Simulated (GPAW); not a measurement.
**MoP: density, localisation and related maps**

Input file:

```
from ase.dft.bandgap import bandgap
from ase.io import read, write
from ase.units import Bohr
from gpaw import GPAW, PW
from gpaw.elf import elf_from_dft_calculation

atoms = read('MoP.xyz')

calc = GPAW(mode=PW(510),
            xc={'name': 'vdW-DF2', 'backend': 'libvdwxc'},
            kpts={'size': (5, 5, 4), 'gamma': True},
            occupations={'name': 'fermi-dirac', 'width': 0.01},
            setups={'Mo': '6'},
            nbands=-11,
            convergence={'density': 1e-05, 'energy': 1e-05},
            maxiter=150,
            txt='gpaw.txt')
atoms.calc = calc
energy = atoms.get_potential_energy()
forces = atoms.get_forces()
calc.write('gs.gpw')
write('result.traj', atoms)
print(f'Energy: {energy:.6f} eV')
print('Forces (eV/A):')
print(forces.round(4))
print('Fermi level:', round(calc.get_fermi_level(), 4), 'eV')
print(f'Gap: {bandgap(calc)[0]:.4f} eV, direct: {bandgap(calc, direct=True)[0]:.4f} eV')

# fields on the real-space grid
write('density.cube', atoms, data=calc.get_pseudo_density() * Bohr**3)
write('potential.cube', atoms, data=calc.get_electrostatic_potential())
write('elf.cube', atoms, data=elf_from_dft_calculation(calc).data)
```

Launched as:

```sh
OMP_NUM_THREADS=1 python run.py
```

Below, planes, directions and counts refer to the conventional cell (a = 3.22 Å, b = 3.22 Å, c = 3.19 Å, α = 90.00°, β = 90.00°, γ = 120.00°).

Space group P-6m2.

Computed with Kohn-Sham DFT of a periodic cell, vdW-DF2, GPAW PAW data sets (gpaw-data 1.2.1), other valence in GPAW.

In a PAW calculation such maps are meaningful between the atoms, not at the nuclei.

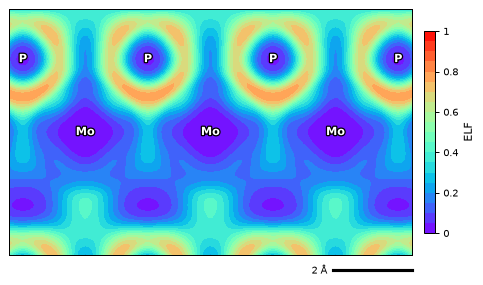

Figure 1. ELF on the (110) plane of the conventional cell.

> Describe what can be read from this map.

The section cuts through Mo and P sites.
Mo–P (2.45 Å): the ELF peaks at about 0.75 in the valence shell of P, 0.9 Å from its nucleus, and is about 0.45 at the midpoint.

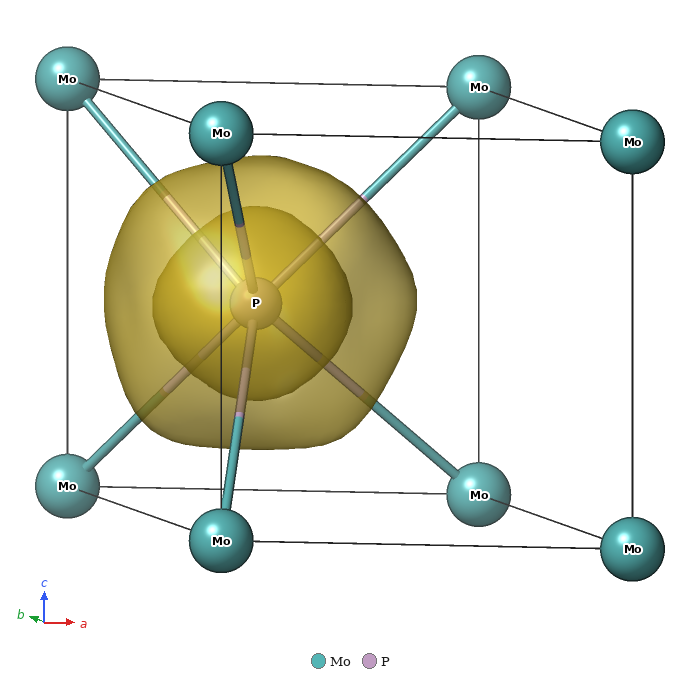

Figure 2. Isosurface of the ELF at 0.55 (yellow), seen slightly off an axis. Only the valence region is drawn (cores and ρ < 0.01 e/Å³ removed). Sticks mark near contacts.

> Describe the localisation domains.

The ELF exceeds this value in one region wrapped around P (its valence shell), counted in one cell of 2 atoms. Any copies at cell faces, edges or corners count once.

Timing: the GPAW run behind this (2 atoms in its input) took 5.5 s of wall time on one thread of Intel Xeon Platinum 8581C (Emerald Rapids). The host was shared, so the time is rough.
